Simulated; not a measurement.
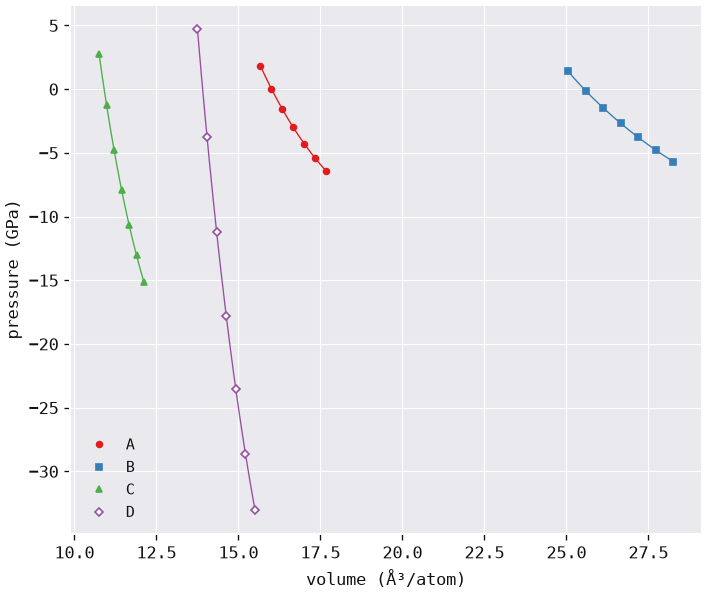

The plot gives the computed pressure against volume, with one curve for each element, for Al, Cu, Ir and Sb (all in space group P6_3/mmc (No. 194)). The labels are replaced by letters.

Computed with an electronic-structure code: all-electron LAPW DFT, no spin polarisation; energies at scaled volumes of the given cell, shape and fractions fixed, counted from the fit's minimum, third-order Birch-Murnaghan fit. Level: LDA.

occupations Fermi–Dirac; smearing width 0.05 eV; potentials all electron LAPW, scalar relativistic.

> Which letter stands for which compound?

A: Al; B: Sb; C: Cu; D: Ir.

Note: the atomic fractions, and in a volume scan the shape, are frozen while scaling, which makes layered, chain and framework solids too stiff.

Run times: 4 timed runs behind this (LDA equation of state; inputs of 2 atoms) took 30 s to 3.9 min of wall time each, on one thread of various AMD EPYC and Intel Xeon processors. The hosts were shared, and the program was a development build.
